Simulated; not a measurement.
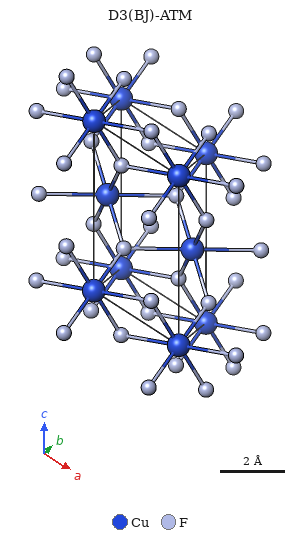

Solid CuF₂ (set up in P2_1/c), relaxed (cell and atoms) with several dispersion corrections. The picture shows the result with D3(BJ)-ATM. Style: ball-and-stick. Shown: the cell of the calculation, slightly off an axis.

Computed with an electronic-structure code: PBEsol, built-in PAW. Set-up: plane-wave cutoff 420 eV; k-point mesh 9 × 6 × 6; occupations fermi-dirac; smearing width 0.05 eV; no spin polarisation; cell and atoms relaxed; force threshold 0.01 eV/Å.

| dispersion correction | volume (Å³/atom) | a (Å) | b (Å) | c (Å) |
| --- | --- | --- | --- | --- |
| D4 | ? | ? | ? | ? |
| D3(BJ)-ATM | 11.117 | 3.164 | 4.599 | 5.366 |
| D3(BJ) | 11.074 | 3.157 | 4.596 | 5.368 |
| none | 11.374 | 3.220 | 4.615 | 5.349 |

One row is withheld. What does the calculation give there?

With D4 the volume falls between D3(BJ)-ATM (11.117) and none (11.374). The calculation gives 11.172 Å³/atom (a = 3.184 Å, b = 4.598 Å, c = 5.355 Å). In order of volume: D3(BJ) < D3(BJ)-ATM < D4 < none; the spread is 2.7 %.

Whether another phase lies lower wasn't checked.

Limits of the set-up: an element that often carries a moment was run without spin polarisation.

Timing: 4 timed runs behind this (inputs of 6 atoms) took 1.8 to 2.3 min of wall time each, on 2 threads of AMD EPYC 7R43 (Zen 3). For example: PBEsol cell relaxation, 1.8 min; PBEsol+D3(BJ) cell relaxation, 1.9 min; PBEsol+D4 cell relaxation, 2.1 min. This isn't a like-for-like benchmark. The hosts were shared, so the times are rough. The program was a development build.
